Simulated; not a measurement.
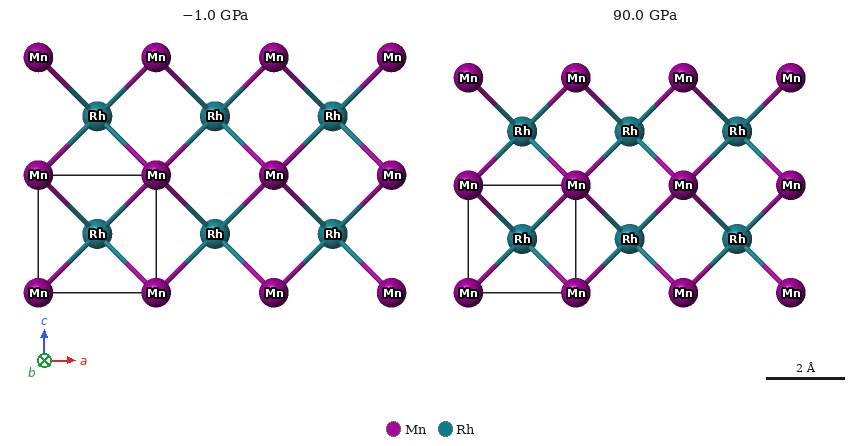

Solid MnRh (set up in P4/mmm), relaxed (cell and atoms) at several target pressures. The picture shows the first and the last member. Style: ball-and-stick. Shown: the cell of the calculation, repeated 3 × 1 × 2 with one cell outlined, along the b axis.

Computed with an electronic-structure code: DFT PBE, scalar-relativistic, plane waves, PAW. Set-up: plane-wave cutoff 420 eV; k-point mesh 16 × 16 × 12 at −1.0 to 25.0, 14 × 14 × 14 at 50.0, 16 × 16 × 16 at 90.0 GPa; occupations gaussian; smearing width 0.1 eV; collinear spin; cell and atoms relaxed; force threshold 0.008 eV/Å.

```json
{"pressure (GPa)": "−1.0", "volume (Å³/atom)": "14.020", "a (Å)": "3.039", "c (Å)": "3.037"}
{"pressure (GPa)": "0.0", "volume (Å³/atom)": "13.943", "a (Å)": "3.033", "c (Å)": "3.031"}
{"pressure (GPa)": "1.0", "volume (Å³/atom)": "13.869", "a (Å)": "3.028", "c (Å)": "3.026"}
{"pressure (GPa)": "4.0", "volume (Å³/atom)": "13.654", "a (Å)": "3.012", "c (Å)": "3.010"}
{"pressure (GPa)": "12.0", "volume (Å³/atom)": "?", "a (Å)": "?", "c (Å)": "?"}
{"pressure (GPa)": "25.0", "volume (Å³/atom)": "12.533", "a (Å)": "2.928", "c (Å)": "2.923"}
{"pressure (GPa)": "50.0", "volume (Å³/atom)": "11.650", "a (Å)": "2.856", "c (Å)": "2.856"}
{"pressure (GPa)": "90.0", "volume (Å³/atom)": "10.682", "a (Å)": "2.775", "c (Å)": "2.775"}
```

**Estimate the missing row from the others, and compare with the calculation.**

Murnaghan's form V = V₀(1 + B′P/B₀)^(−1/B′), with V₀ = 13.943 Å³ from the row at zero pressure, fits the other rows with B₀ = 188 GPa and B′ = 4.05 (largest miss 0.010 Å³). At 12.0 GPa it gives 13.943 × (1 + 4.05 × 12.0/188)^(−1/4.05) = 13.173 Å³ per atom. The calculation gives 13.166 Å³/atom (a = 2.976 Å, c = 2.972 Å). The estimate is 0.007 Å³/atom too high. From the first member to the last: Mn–Mn 3.039 → 2.775 Å, Rh–Rh 3.039 → 2.775 Å, Mn–Rh 2.631 → 2.403 Å.

The whole series:

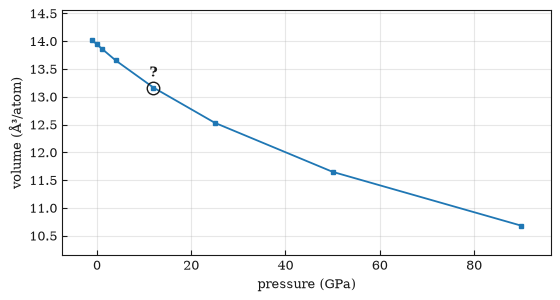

The cells carry a magnetic moment (4.0 to 3.5 μB per cell, summed over the sites, first to last member); only the order that this cell allows was tried.

Timing: 8 of the runs behind this (inputs of 2 atoms) took 27 s to 2.6 min of wall time each (median 44 s), on one thread of Intel Xeon 6975P-C (Granite Rapids), where recorded. Of these: PBE cell relaxation, 2.6 min. Launch command of the longest: `dft run input.yaml --threads 1 --pin off --max-ram 2560MiB --backend cpu --events-out ev --progress --plain --runs-dir out`. Some hosts were shared, so the times are rough. The program was a development build.
